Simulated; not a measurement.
System: NbW.

```cif
data_structure
_symmetry_space_group_name_H-M 'P 1'
_symmetry_Int_Tables_number 1
_cell_length_a 3.2563
_cell_length_b 4.5774
_cell_length_c 4.6289
_cell_angle_alpha 90.000
_cell_angle_beta 90.000
_cell_angle_gamma 90.000
_cell_volume 69.00
loop_
_atom_site_label
_atom_site_type_symbol
_atom_site_fract_x
_atom_site_fract_y
_atom_site_fract_z
_atom_site_occupancy
W1 W 0.00000 0.50000 0.50000 1
W2 W 0.50000 0.00000 0.50000 1
Nb1 Nb 0.00000 0.00000 0.00000 1
Nb2 Nb 0.50000 0.50000 0.00000 1
```

Space group Cmmm; a cell that goes back to a database of computed crystals (as listed there, or changed since), not necessarily the ambient phase; computed pressure about −9 GPa in this cell.

The calculation used Kohn-Sham DFT of a periodic cell, HSE06, built-in PAW.

> Predict the valence pseudo-density and electron localisation function between the atoms.

W–W (2.81 Å): the density is about 0.38 e/Å³ at the midpoint; the ELF is about 0.40 at the midpoint.
Nb–Nb (2.81 Å): ρ is about 0.32 e/Å³ halfway; the ELF is about 0.25 at the midpoint; no shared electron pair shows on this line.
Nb–W (2.83 Å): the density is about 0.33 e/Å³ at the midpoint; the ELF is about 0.30 at the midpoint.

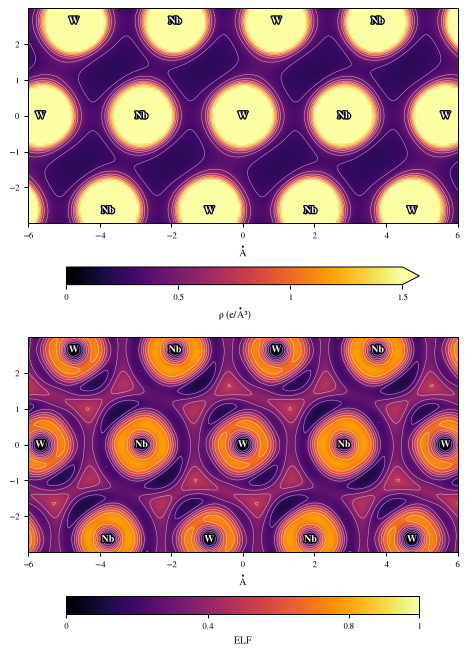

Computed valence pseudo-density and electron localisation function on the (111) plane of the conventional cell, in this order. 

Core electrons are frozen (PAW), and the valence fields are smoothed inside the atomic spheres.

Timing: a run of the HSE06 single point behind this (2 atoms in its input) took 28 s of wall time on one NVIDIA H100 GPU, with 2 threads of AMD EPYC 7R13 (Zen 3). The host was shared, so the time is rough. The program was a development build.
